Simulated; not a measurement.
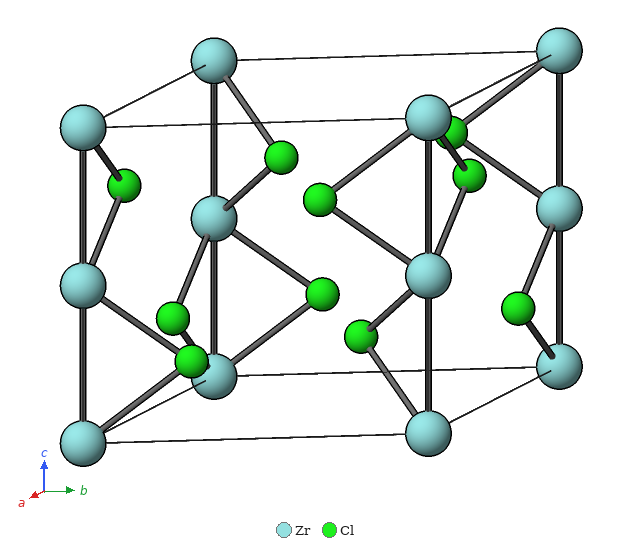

The figure gives a ball-and-stick picture of the atoms, viewed slightly off an axis. The lines enclose the conventional unit cell; boundary atoms appear with their images. Cell: a = 6.536 Å, b = 6.536 Å, c = 6.049 Å, α = 90.00°, β = 90.00°, γ = 120.00°.

Formula: ZrCl3. It belongs to space group P6_3/mcm (No. 193) and has a primitive hexagonal lattice. Atoms per cell: 8 (2 Zr, 6 Cl). Around each Zr lie six Cl and two Zr (about 2.5 Å to Cl, 3.0 Å to Zr). The neighbours of Cl are two Zr in a bent arrangement at about 2.5 Å. The bonds build ZrCl3 chains along [001].

The structure comes from a structure based on an entry of the Materials Project. Earlier steps of the study may have refined or changed the cell and positions. It was run through an electronic-structure code as a DFT input.

Cost: the PBE+D3(BJ) single point behind this (8 atoms in its input) took 2.2 s on 2 threads of Arm Neoverse V2, with a peak memory of 0.5 GiB. The host was shared, so the time is rough. The program was a development build.
